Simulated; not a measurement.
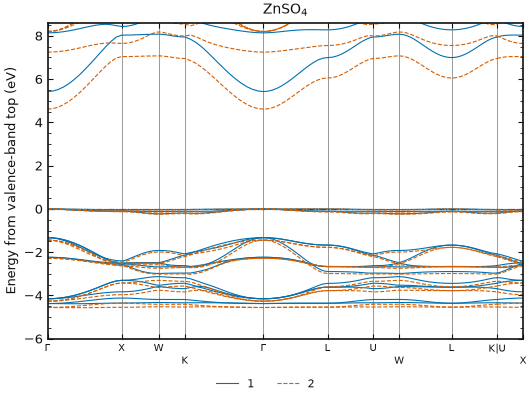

Band structures of ZnSO4, space group F-43m (No. 216), 6 atoms in the primitive cell (cubic a = 7.746 Å), by two methods on the same cell. Each is counted from its own valence-band top.

Which curve is which? The methods: LDA, r2SCAN.

1 is r2SCAN; 2 is LDA. r2SCAN gives a gap of 5.43 eV along the path and LDA gives a gap of 4.61 eV along the path.

Settings. r2SCAN: built-in PAW, no spin polarisation, no spin-orbit coupling, 6×6×6 k mesh, 500 eV cutoff, Fermi-Dirac smearing of 0.05 eV. LDA: built-in PAW, no spin polarisation, no spin-orbit coupling, 6×6×6 k mesh, 420 eV cutoff, Fermi-Dirac smearing of 0.05 eV.

The PAW data sets were made with another functional. LDA, GGA and most meta-GGA functionals understate gaps. The cell comes from a database of computed structures, and whether it is the stable form of this composition wasn't checked.

Wall times with 6 atoms in the input: LDA band structure, 31 s; r2SCAN band structure, 36 s. They ran on one thread of Intel Xeon at 2.3 GHz. Each time covers all that its run computed. The hosts were shared, and the program was a development build.
